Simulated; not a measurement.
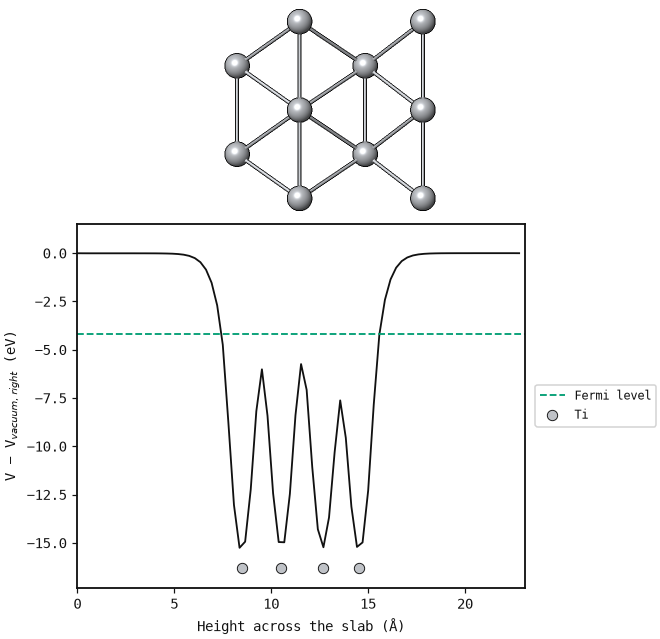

What does the plot show?

Plane-averaged electrostatic potential energy of an electron across the slab; circles at the bottom mark the heights of the atoms (positions after relaxation). The structure is drawn too. System: a (100) slab cut from Ti (Fm-3m), 4 atoms in the cell. Computed with an electronic-structure code: DFT PBEsol, scalar-relativistic, plane waves, PAW, no spin polarisation, 10×10×1 k mesh, 420 eV cutoff, Gaussian smearing of 0.1 eV.

The work function is 4.17 eV, the same on both faces. The two vacuum levels agree, so the slab has no net dipole along its normal. The outermost atoms are 6.0 Å apart, which leaves 17.1 Å of vacuum in a cell 23.1 Å high.

Timing: a run of the PBEsol relaxation behind this (4 atoms in its input) took 45 s (wall time) on one thread of Intel Xeon Platinum 8375C (Ice Lake), with a peak memory of 0.47 GiB. The host was shared, and the program was a development build.
